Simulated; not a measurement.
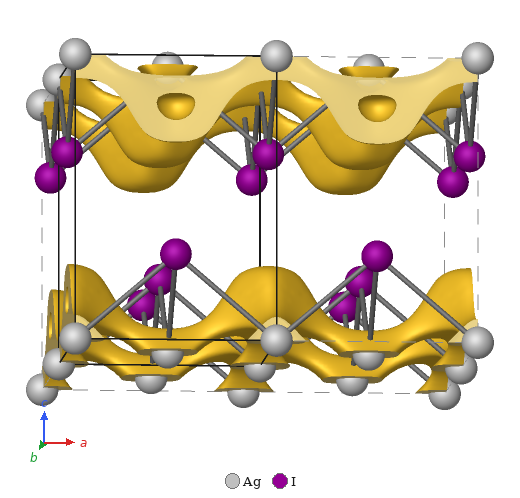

Bond-valence mismatch map for Ag+ in AgI (P4/nmm, No. 129): the yellow surface encloses the points where |V − 1| < 0.25 v.u. (2×2×1 cells, view from a free direction). Pale faces close the region where the drawn box cuts it.

At each point the valence sum V of an Ag+ ion is computed from the anions within 5 Å (s = exp((R0 − d)/b), R0 fitted to published crystal structures with b = 0.37 Å; R0: Ag+–I 2.343 Å). The other Ag+ ions are ignored. This is an empirical screen for pathways, not an energy calculation.

Origin of the cell: the geometry relaxed with DFT, PBE-D3(BJ), plane waves, PAW.

```cif
data_structure
_symmetry_space_group_name_H-M 'P4/nmm:1'
_symmetry_Int_Tables_number 129
_cell_length_a 4.3926
_cell_length_b 4.3926
_cell_length_c 6.2377
_cell_angle_alpha 90.000
_cell_angle_beta 90.000
_cell_angle_gamma 90.000
_cell_volume 120.36
loop_
_atom_site_label
_atom_site_type_symbol
_atom_site_symmetry_multiplicity
_atom_site_Wyckoff_symbol
_atom_site_fract_x
_atom_site_fract_y
_atom_site_fract_z
_atom_site_occupancy
Ag1 Ag 2 a 0.00000 0.00000 0.00000 1
I1 I 2 c 0.00000 0.50000 0.69982 1
```

Q: What pathways for Ag+ does the map suggest at this level (counting the regions that come within 0.6 Å of a Ag site)?

A: The regions form a two-dimensional network in layers parallel to (001).

Q: At which mismatch do paths open?

A: From a mismatch of about 0.10 v.u. the regions form a two-dimensional network in layers parallel to (001). No third dimension opens below 0.7 v.u. These are grid estimates, good to about 0.1 v.u.

Q: What is the valence sum at the Ag sites themselves?

A: 0.93 v.u., against the formal 1.

Time and hardware: a run of the PBE-D3(BJ) relaxation behind this (4 atoms in its input) needed 27 s on 2 threads of Arm Neoverse V1, with a peak memory of 0.47 GiB. The command was `dft run input.yaml --threads 2 --pin off --max-ram 2211MiB --backend cpu --events-out ev --progress --plain --runs-dir out`. The host was shared, so the time is rough. The program was a development build.
